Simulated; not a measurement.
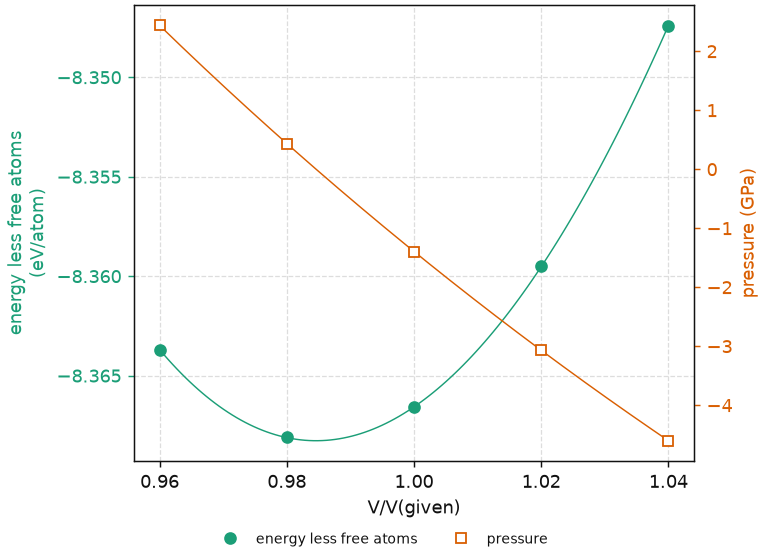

Figure. Energy less free atoms and pressure against V/V(given) for Pa, space group I4/mmm (No. 139).

V(given) is 25.18 Å³/atom.

A third-order Birch–Murnaghan fit gives V0 = 24.79 Å³/atom, B0 = 91.7 GPa. The energy less free atoms is −8.3637 eV/atom at V/V(given) 0.96 and −8.3474 eV/atom at 1.04; the lowest computed point is at V/V(given) 0.98 (−8.3681 eV/atom), and no other minimum shows among the points. The pressure falls from 2.437 GPa at V/V(given) 0.96 to −4.602 GPa at 1.04, and changes sign near 0.98.

Calculation: periodic Kohn-Sham DFT of a crystal at fixed atoms, scaled to the stated factor times the given cell; pressure positive in compression, energy less spherical unpolarised free atoms. Level: PBE, no spin-orbit coupling.

| setting | value |
| --- | --- |
| method | all-electron LAPW |
| relativity | scalar |
| k mesh | 13×13×13 |
| occupations | Fermi–Dirac |
| smearing width | 0.05 eV |
| basis error target | 0.5 (meV/atom) |
| nucleus | Gaussian |

Structure:
```yaml
crystal:
  lattice:
    - [-1.97000, 1.97000, 1.62200]
    - [1.97000, -1.97000, 1.62200]
    - [1.97000, 1.97000, -1.62200]
  atoms:
    - { symbol: Pa, position: [0.00000, 0.00000, 0.00000] }
```

Caveats: no spin-orbit coupling on heavy atoms; open f shell, the state may not be the lowest; the atomic fractions, and in a volume scan the shape, are frozen while scaling, which makes layered, chain and framework solids too stiff.

Timing: 5 timed runs behind this took 20 to 26 s of wall time each (median 24 s), on one thread of Intel Xeon Platinum 8488C (Sapphire Rapids), where recorded. Launch command of the longest: `dft run input.yaml --threads 1 --pin off --max-ram 2048MiB --backend cpu --events-out ev --progress --plain --runs-dir out`. Some hosts were shared, so the times are rough. The program was a development build.
